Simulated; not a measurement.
# Geometry relaxation, with input and output: Nb$_{2}$O$_{5}$ (part 1 of 2)

Nb$_{2}$O$_{5}$ (C2/m, 7 atoms in the cell), computed with DFT PBE, scalar-relativistic, plane waves, PAW, no spin polarisation.

The structure comes from a database or a generator, so it may or may not be a known phase. Figures and captions count atoms from 1; the log counts them from 0 in places.

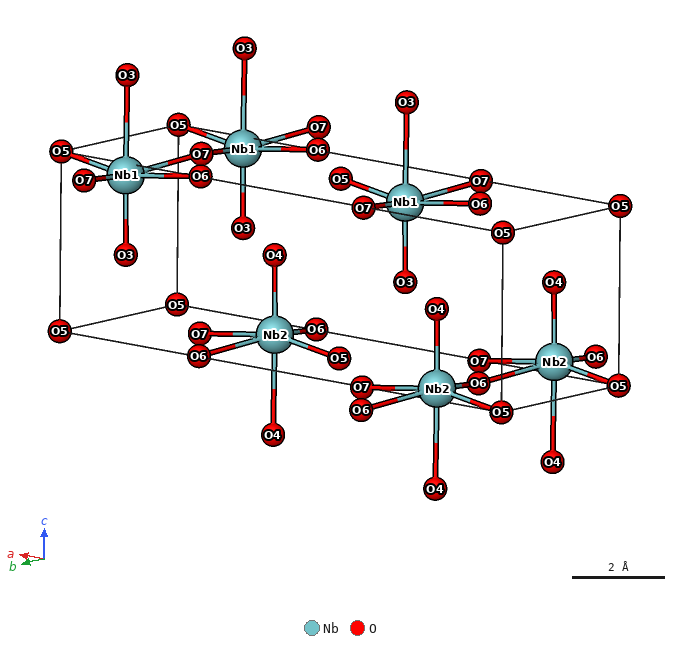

Fig. 1: The structure as given in the input (ball-and-stick view of the cell 2 times as large as that of the calculation, set on its symmetry axes, seen at an oblique angle; bonded neighbours outside the cell are drawn too; atoms are numbered from 1 in the order of the input). Near neighbours in the crystal (not all of them lie inside the picture): Nb has 6 O at 1.78 to 2.25 Å; O has 2 Nb at 1.78 to 2.25 Å; O has 3 Nb at 2.00 to 2.22 Å.

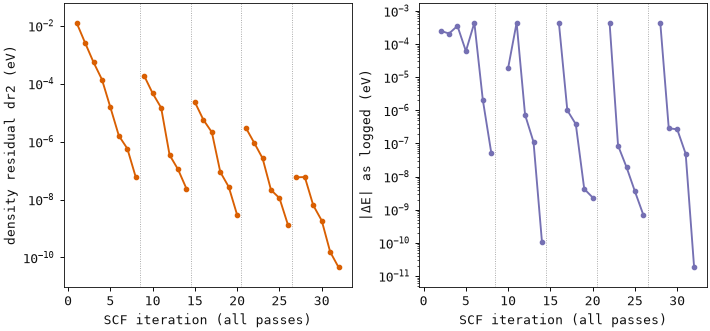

Fig. 2: Convergence of the self-consistent field: density residual dr2 and size of the energy change against the SCF iteration. The dotted lines part the SCF passes of the relaxation: geometry steps, rejected trials and re-solves on a re-selected basis. The 5 passes take 6 to 8 iterations each, 32 in all.

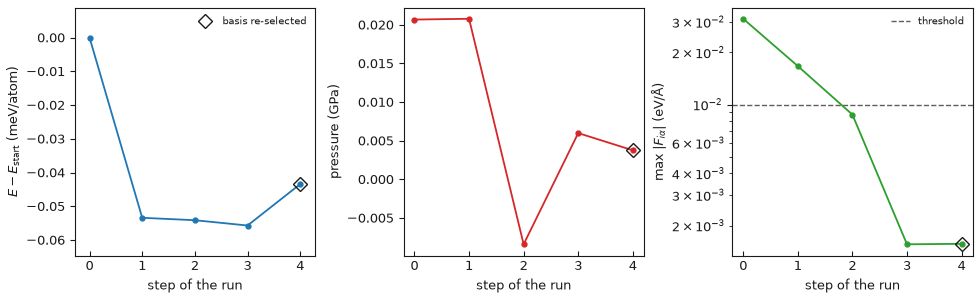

Fig. 3: Progress of the relaxation, step by step (the first geometry is step 0 here and step 1 in the log). Over 3 geometry steps the energy falls by 0.1 meV per atom. The largest force component goes from 0.031 to 0.0016 eV/Å. The pressure goes from 0.02 to 0.00 GPa. The largest moves relative to the cell, 0.004 Å, are those of O3 and O4. Largest moves by element: O 0.004 Å, Nb 0.004 Å. Among the contacts that change: Nb1–O6 2.223 → 2.217 Å. The space group stays C2/m (No. 12). A last SCF at the same geometry on a re-selected plane-wave basis shifts the energy by +0.0 meV per atom. (Atoms are counted from 1 in the order of the input.)

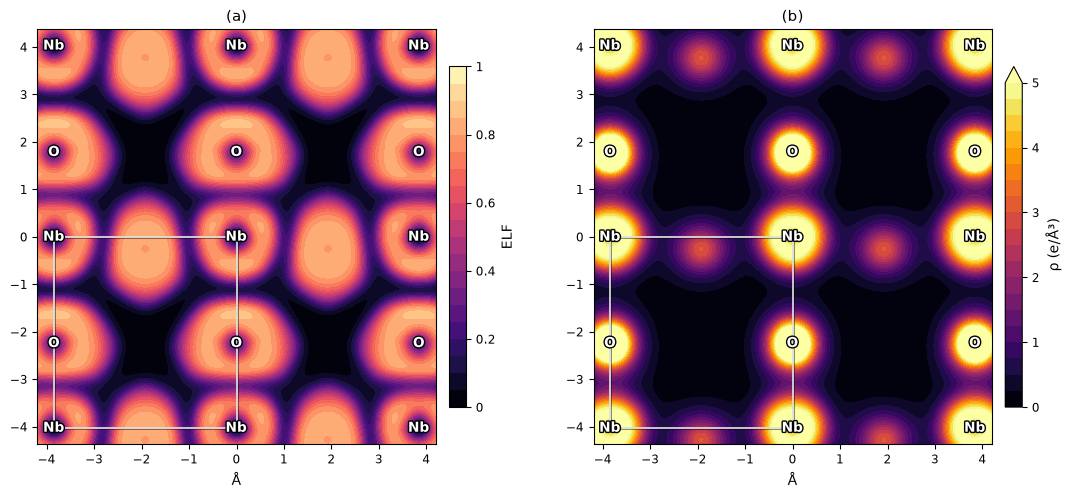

Fig. 4: (a) ELF; (b) valence pseudo-density on the (100) plane of the conventional cell. Nb–O (1.78 Å): the density is about 1.5 e/Å³ at the midpoint; the ELF peaks at about 0.80 in the valence shell of O, 0.5 Å from its nucleus, and drops to about 0.30 between the two atoms. Away from the nuclei the density in this plane falls to 0.01 e/Å³ at its lowest. The strong features right at Nb lie inside the PAW spheres (semicore, d or f shells) and say nothing about bonding. The fields are those of the smooth PAW valence density.

These pictures come from the run below.

## The input
```yaml
crystal:
  lattice:
    - [6.4962144242, -1.9208996432, 0.0]
    - [6.4962144242, 1.9208996432, 0.0]
    - [-0.0466658128, 0.0, 4.0248576004]
  atoms:
    - { symbol: Nb, position: [0.8540068881, 0.8540068881, 0.9335910845] }
    - { symbol: Nb, position: [0.1459931119, 0.1459931119, 0.0664089155] }
    - { symbol: O, position: [0.8521069078, 0.8521069078, 0.4917888887] }
    - { symbol: O, position: [0.1478930922, 0.1478930922, 0.5082111113] }
    - { symbol: O, position: [0.0, 0.0, 0.0] }
    - { symbol: O, position: [0.6845714314, 0.6845714314, 0.0037201634] }
    - { symbol: O, position: [0.3154285686, 0.3154285686, 0.9962798366] }
basis:
  ecutwfc: 420
kpoints:
  mp_grid: { grid: [8, 8, 8] }
hamiltonian:
  xc: pbe
scf:
  occupations: { method: gaussian, width: 0.02 }
output:
  forces: true
  stress: true
  eigenvalues: true
  write_density: true
  write_potential: true
  elf: true
  volumetric_format: npy
relax:
  adjacent_minimum: "off"
  f_tol: 0.01
  max_steps: 80
  cell: { stress_tol: 0.05 }
```

Launched with:
```bash
dft run input.yaml --threads 1 --pin off --max-ram 2560MiB --backend cpu --events-out ev --progress --plain --runs-dir out
```

## The program's output
```
Engine: dft, x86_64-unknown-linux-gnu
Pseudopotentials: kind: paw
Pseudopotential: Nb, paw, valence charge 13, recommended cutoff 420 eV (normal), Nb.paw
Pseudopotential: O, paw, valence charge 6, recommended cutoff 420 eV (normal), O.paw
Functional definition: PBE
  parameter kappa = 0.804
  parameter beta = 0.06672455060314922
  exchange = pbe_x(kappa = kappa, mu = beta*pi^2/3)
  correlation = pbe_c(beta = beta)
Crystal: 7 atoms, lattice volume = 100.449 Å³
Basis set: ecut = 420 eV, 1977 PW (Γ), exchange–correlation on 96×96×54 points (8 copies of the dense FFT grid, shifted against one another)
Bands: 35, of which v1, the nominal top of the filled ones, is band 28 counted from 1 (27 counted from 0)
Symmetry: 4 space group operations
Space group: C2/m (ITA 12), of the structure as read, at distance tolerance 4.6e-5 Å
k-points: 150 of 512
Non-local potential: Nb, projectors of the file, l = 0: 3, l = 1: 2, l = 2: 2, l = 3: 1
Non-local potential: O, projectors of the file, l = 0: 2, l = 1: 2, l = 2: 1
PAW form: soft (Blöchl's): semilocal exchange-correlation on the pseudo side does not see the compensation charge
PAW one-centre angular grid: Nb, 590 points (default); XC on 64 Gauss nodes
PAW one-centre angular grid: O, 110 points (default); XC on 64 Gauss nodes
Initial density: superposition of atomic densities (neutral atoms: chi_scale 0, normalization atom), corrected by the library's trained network
Initial wavefunctions: pseudopotential atomic-orbital guess
Functional: x = pbe(κ = 0.804, μ = 0.2195149727645171), c = pbe(β = 0.06672455060314922)
SCF iter   1: F=—  HF=-11948.036943 eV  |F-HF|=—  |Δ(HF+E_count)|=         —  Δρ=4.08e-3  dr2=1.27e-2  ethr=1.77e-3  ⟨swp⟩=6.2  Hψ=21136  notcnv=0
preconditioner: auto → Resta (q_TF=auto, 2.475 Å⁻¹)  ε∞=5.9  [insulator: Δε(μ)=2.313 eV  Ē_g=10.585 eV  σ=0.020 eV  W_gap=1.00  n_scr=28 (ndim 8)  ℏωp=23.4 eV  f_vac=0.166  D(μ)=0.00/eV (n_scr^D=0)  ε∞_Penn≈5.9]
SCF iter   2: F=—  HF=-11948.037195 eV  |F-HF|=—  |Δ(HF+E_count)|=   2.52e-4  Δρ=2.07e-3  dr2=2.59e-3  ethr=2.27e-5  ⟨swp⟩=2.2  Hψ=10042  notcnv=0  defer=191
SCF iter   3: F=—  HF=-11948.037403 eV  |F-HF|=—  |Δ(HF+E_count)|=   2.08e-4  Δρ=1.01e-3  dr2=5.50e-4  ethr=4.62e-6  ⟨swp⟩=2.0  Hψ=7777  notcnv=0  defer=191
SCF iter   4: F=—  HF=-11948.037756 eV  |F-HF|=—  |Δ(HF+E_count)|=   3.53e-4  Δρ=4.20e-4  dr2=1.39e-4  ethr=9.82e-7  ⟨swp⟩=2.8  Hψ=8809  notcnv=0  defer=191
SCF iter   5: F=—  HF=-11948.037817 eV  |F-HF|=—  |Δ(HF+E_count)|=   6.11e-5  Δρ=1.28e-4  dr2=1.51e-5  ethr=2.48e-7  ⟨swp⟩=2.0  Hψ=7592  notcnv=0  defer=191
SCF iter   6: F=—  HF=-11948.037375 eV  |F-HF|=—  |Δ(HF+E_count)|=   4.41e-4  Δρ=3.71e-5  dr2=1.59e-6  ethr=2.70e-8  ⟨swp⟩=2.1  Hψ=8770  notcnv=0  defer=191
SCF iter   7: F=—  HF=-11948.037377 eV  |F-HF|=—  |Δ(HF+E_count)|=   2.08e-6  Δρ=2.59e-5  dr2=5.75e-7  ethr=2.84e-9  ⟨swp⟩=2.0  Hψ=8045  notcnv=0  defer=191
SCF iter   8: F=-11948.037378 eV  HF=-11948.037378 eV  |F-HF|=3.30e-8  |Δ(HF+E_count)|=   5.26e-8  Δρ=7.83e-6  dr2=5.91e-8  ethr=1.79e-10  ⟨swp⟩=11.4  Hψ=36876  notcnv=0
SCF 1 converged in 8 iterations: F = -11948.037378 eV  dr2 = 5.91e-8
  greatest PAW one-centre occupation: 0.999 electrons in one spin orbital (limit 2), on the Nb atom at site 1 (counted from 0), in its partial waves of l = 0
relax step   1: F+E_penalty+E_count = -11948.03737756 eV  Δ(F+E_penalty+E_count) = +0.000e0 eV  max|allowed force component| = 3.130e-2 eV/Å  Δτ_max = 0.0000 Å  P = +0.021 GPa  Ω = 100.449 Å³  (8 SCF iters, dr2 threshold 1.00e-7 eV, accepted)
Crystal: 7 atoms, lattice volume = 100.400 Å³
Initial density: handed on by an earlier stage of this run
Initial wavefunctions: those handed on with the density
iter 1 solved again at ethr=3.39e-7 eV; its pass at ethr=3.10e-3 eV (dr2=1.90e-4 eV) is discarded
SCF iter   1: F=—  HF=-11948.038214 eV  |F-HF|=—  |Δ(HF+E_count)|=         —  Δρ=6.09e-4  dr2=1.85e-4  ethr=3.39e-7  ⟨swp⟩=2.1  Hψ=26163  notcnv=0
preconditioner: auto → Resta (q_TF=auto, 2.475 Å⁻¹)  ε∞=5.9  [insulator: Δε(μ)=2.344 eV  Ē_g=10.602 eV  σ=0.020 eV  W_gap=1.00  n_scr=28 (ndim 8)  ℏωp=23.4 eV  f_vac=0.166  D(μ)=0.00/eV (n_scr^D=0)  ε∞_Penn≈5.9]
SCF iter   2: F=—  HF=-11948.038194 eV  |F-HF|=—  |Δ(HF+E_count)|=   1.92e-5  Δρ=3.13e-4  dr2=4.63e-5  ethr=3.31e-7  ⟨swp⟩=2.0  Hψ=7805  notcnv=0
SCF iter   3: F=—  HF=-11948.037753 eV  |F-HF|=—  |Δ(HF+E_count)|=   4.41e-4  Δρ=1.65e-4  dr2=1.48e-5  ethr=8.26e-8  ⟨swp⟩=2.0  Hψ=7805  notcnv=0
SCF iter   4: F=—  HF=-11948.037752 eV  |F-HF|=—  |Δ(HF+E_count)|=   7.33e-7  Δρ=1.90e-5  dr2=3.45e-7  ethr=2.64e-8  ⟨swp⟩=2.7  Hψ=9063  notcnv=0
SCF iter   5: F=—  HF=-11948.037752 eV  |F-HF|=—  |Δ(HF+E_count)|=   1.11e-7  Δρ=1.04e-5  dr2=1.10e-7  ethr=1.09e-10  ⟨swp⟩=9.2  Hψ=33819  notcnv=0
SCF iter   6: F=-11948.037752 eV  HF=-11948.037752 eV  |F-HF|=6.23e-9  |Δ(HF+E_count)|=  1.06e-10  Δρ=4.91e-6  dr2=2.36e-8  ethr=1.09e-10  ⟨swp⟩=8.3  Hψ=31841  notcnv=0
SCF 2 converged in 6 iterations: F = -11948.037752 eV  dr2 = 2.36e-8
relax step   2: F+E_penalty+E_count = -11948.03775243 eV  Δ(F+E_penalty+E_count) = -3.749e-4 eV  max|allowed force component| = 1.668e-2 eV/Å  Δτ_max = 0.0046 Å  P = +0.021 GPa  Ω = 100.400 Å³  energy of the carried Pulay correction = +1.778e-4 eV  (6 SCF iters, dr2 threshold 6.12e-8 eV, accepted)
Crystal: 7 atoms, lattice volume = 100.413 Å³
iter 1 solved again at ethr=2.87e-8 eV; its pass at ethr=3.10e-3 eV (dr2=1.61e-5 eV) is discarded
SCF iter   1: F=—  HF=-11948.038198 eV  |F-HF|=—  |Δ(HF+E_count)|=         —  Δρ=1.68e-4  dr2=2.28e-5  ethr=2.87e-8  ⟨swp⟩=2.4  Hψ=26494  notcnv=0
preconditioner: auto → Resta (q_TF=auto, 2.475 Å⁻¹)  ε∞=5.9  [insulator: Δε(μ)=2.339 eV  Ē_g=10.600 eV  σ=0.020 eV  W_gap=1.00  n_scr=28 (ndim 8)  ℏωp=23.4 eV  f_vac=0.167  D(μ)=0.00/eV (n_scr^D=0)  ε∞_Penn≈5.9]
SCF iter   2: F=—  HF=-11948.037758 eV  |F-HF|=—  |Δ(HF+E_count)|=   4.39e-4  Δρ=8.40e-5  dr2=5.65e-6  ethr=2.87e-8  ⟨swp⟩=2.0  Hψ=9001  notcnv=0
SCF iter   3: F=—  HF=-11948.037757 eV  |F-HF|=—  |Δ(HF+E_count)|=   1.00e-6  Δρ=4.89e-5  dr2=2.11e-6  ethr=1.01e-8  ⟨swp⟩=2.0  Hψ=7830  notcnv=0
SCF iter   4: F=—  HF=-11948.037757 eV  |F-HF|=—  |Δ(HF+E_count)|=   3.84e-7  Δρ=1.03e-5  dr2=8.92e-8  ethr=3.76e-9  ⟨swp⟩=2.0  Hψ=7805  notcnv=0
SCF iter   5: F=—  HF=-11948.037757 eV  |F-HF|=—  |Δ(HF+E_count)|=   4.25e-9  Δρ=5.27e-6  dr2=2.73e-8  ethr=3.88e-11  ⟨swp⟩=8.0  Hψ=31959  notcnv=0
SCF iter   6: F=-11948.037757 eV  HF=-11948.037757 eV  |F-HF|=9.60e-10  |Δ(HF+E_count)|=   2.34e-9  Δρ=1.74e-6  dr2=2.89e-9  ethr=3.88e-11  ⟨swp⟩=8.0  Hψ=29659  notcnv=0
SCF 3 converged in 6 iterations: F = -11948.037757 eV  dr2 = 2.89e-9
relax step   3: F+E_penalty+E_count = -11948.03775690 eV  Δ(F+E_penalty+E_count) = -4.467e-6 eV  max|allowed force component| = 8.749e-3 eV/Å  Δτ_max = 0.0011 Å  P = -0.008 GPa  Ω = 100.413 Å³  energy of the carried Pulay correction = +1.310e-4 eV  (6 SCF iters, dr2 threshold 2.17e-8 eV, accepted)
Crystal: 7 atoms, lattice volume = 100.411 Å³
iter 1 solved again at ethr=4.73e-9 eV; its pass at ethr=3.10e-3 eV (dr2=2.65e-6 eV) is discarded
```

Timing: the PBE cell relaxation behind this (7 atoms in its input) took 2.1 min (wall time) on one thread of Intel Xeon Platinum 8488C (Sapphire Rapids), with a peak memory of 0.72 GiB. The host was shared with other jobs. The program was a development build.
